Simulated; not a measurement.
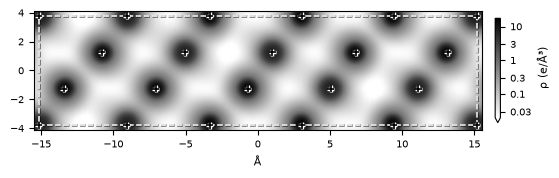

The valence pseudo-density on a plane through atoms (crosses mark nuclei in the plane).

Computed with an electronic-structure code, DFT PBEsol, scalar-relativistic, plane waves, PAW.

Candidates:
A. In2GaAs3, a = 4.20 Å, b = 4.20 Å, c = 17.92 Å, α = 90.00°, β = 90.00°, γ = 90.00°. Space group I-4m2; a cell that goes back to a database of computed crystals (as listed there, or changed since), not necessarily the ambient phase.
B. Bi2Te3, a = 4.38 Å, b = 4.38 Å, c = 30.32 Å, α = 90.00°, β = 90.00°, γ = 120.00°. Space group R-3m.

Q: Which system is this?

A: Candidate B: Bi2Te3 on the (110) plane of the conventional cell, which holds Bi and Te. Bi–Te (3.06 Å): the density is about 0.29 e/Å³ at the midpoint. Bi–Te (3.23 Å): ρ at the midpoint is about 0.21 e/Å³.

One of the runs behind this, the PBEsol cell relaxation (5 atoms in its input), took 5.8 min on one thread of AMD EPYC 7R43 (Zen 3), with a peak memory of 1.2 GiB. The host was shared, and the program was a development build.
